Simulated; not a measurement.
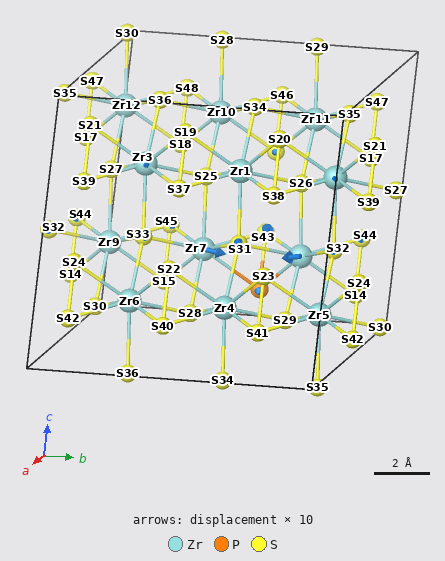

This is a relaxation of a defect cell of composition Zr12PS35 (cell charge −1). The starting structure is drawn; blue arrows show the displacements, magnified 10 times.

The picture is a ball-and-stick view of the cell of the calculation, reduced to other axes, seen slightly off an axis. Lengths and directions refer to the drawn axes.

Case: P on a S site (e), charge -1, atoms relaxed at the host's cell.

Method: DFT PBE+D3(BJ), scalar-relativistic, plane waves, PAW. Set-up: plane-wave cutoff 420 eV; k-point mesh 2 × 2 × 2; occupations gaussian; smearing width 0.01 eV; mesh shifted by (0.5, 0.5, 0.5); no spin polarisation; atoms relaxed in a fixed cell; force threshold 0.025 eV/Å; at most 45 steps.

**What did the optimiser do to the structure, and how much energy did it gain?**

The largest moves, 0.087 Å, are those of Zr atoms. By element the largest moves are Zr 0.087 Å, S 0.059 Å, P 0.033 Å. The cell stays as it was. Some distances before and after: P–Zr 2.655 → 2.575 Å, P–S 2.098 → 2.161 Å, S–Zr 2.597 → 2.651 Å, S–Zr 2.588 → 2.622 Å. Among the angles between lasting bonds that change: Zr–S–Zr 89.3° → 85.0°, Zr–S–Zr 90.6° → 86.9°, Zr–S–P 67.9° → 65.3°. Over 3 accepted moves (5 points after the start) the energy falls by 0.146 eV per cell of the calculation. Largest force component: 1.2 eV/Å at the start, 0.01 eV/Å at the end. The line search rejected the trial steps at points 1, 3 of the run, counted from 0.

Limits of the set-up: the cell is charged, on a uniform background, and energies carry no finite-size correction.

Time and hardware: the PBE+D3(BJ) relaxation behind this (48 atoms in its input) needed 64 s on 4 threads of Intel Xeon 6975P-C (Granite Rapids), with a peak memory of 2.4 GiB. The command was `dft run input.yaml --threads 4 --pin off --max-ram 10240MiB --backend cpu --events-out ev --progress --plain --runs-dir out`. The machine was shared, so the time is rough. The program was a development build.
